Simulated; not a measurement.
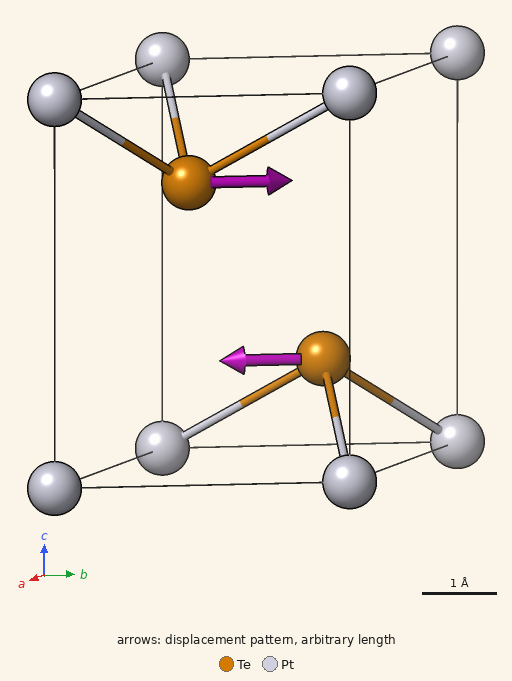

The lowest optical mode of a crystal of Te$_{2}$Pt, space group P-3m1 (No. 164), at the zone centre. Displacements are drawn as purple arrows; their common scale and sign are arbitrary. The picture is a ball-and-stick view of the cell of the calculation, seen slightly off an axis.

All numbers below come from an electronic-structure code, DFT PBE, scalar-relativistic, plane waves, PAW.

Input file:
```yaml
crystal:
  lattice:
    - [4.0884064207, 0.0, 0.0]
    - [-2.0442032104, 3.5406638213, 0.0]
    - [0.0, 0.0, 5.3796081212]
  atoms:
    - { symbol: Te, position: [0.3333333333, 0.6666666667, 0.2538433908] }
    - { symbol: Te, position: [0.6666666667, 0.3333333333, 0.7461566092] }
    - { symbol: Pt, position: [0.0, 0.0, 0.0] }
basis:
  ecutwfc: 420
kpoints:
  mp_grid: { grid: [12, 12, 10] }
hamiltonian:
  xc: pbe
scf:
  occupations: { method: fermi_dirac, width: 0.15 }
output:
  eigenvalues: true
phonons:
  method: dfpt
  eigenvectors: true
  qmesh: [2, 2, 1]
  temperatures: { t_max: 1000, t_step: 100 }
  qpath:
    path:
      - [[0.0, 0.0, 0.0], [0.5, 0.0, 0.0], [0.33333333, 0.33333333, 0.0], [0.0, 0.0, 0.0], [0.0, 0.0, 0.5], [0.5, 0.0, 0.5], [0.33333333, 0.33333333, 0.5], [0.0, 0.0, 0.5]]
      - [[0.5, 0.0, 0.5], [0.5, 0.0, 0.0]]
      - [[0.33333333, 0.33333333, 0.5], [0.33333333, 0.33333333, 0.0]]
    npoints: 8
```

Run as
```bash
dft run input.yaml --threads 1 --pin off --max-ram 2560MiB --backend cpu --events-out ev --progress --plain --runs-dir out
```

The frequencies depend somewhat on the k-mesh and the smearing.

### Is the structure stable against all modes at this point?

Yes: this softest mode has a real frequency, and so have all others here. That speaks for this wave vector alone: the rest of the zone isn't judged here. This is the E_g mode (doubly degenerate; one member of the set is drawn) at 101 cm⁻¹, the lowest optical level, Raman-active by symmetry. The Pt atoms stay at rest; atoms of one kind move against one another, with no net shift of their sublattice.

Limits of the set-up: without a dispersion correction the spacing of layers or molecules that only dispersion holds together is unreliable.

Time and hardware: the PBE phonon run behind this took 14 min on one thread of Intel Xeon 6975P-C (Granite Rapids), with a peak memory of 1.9 GiB. The host was shared, and the program was a development build.
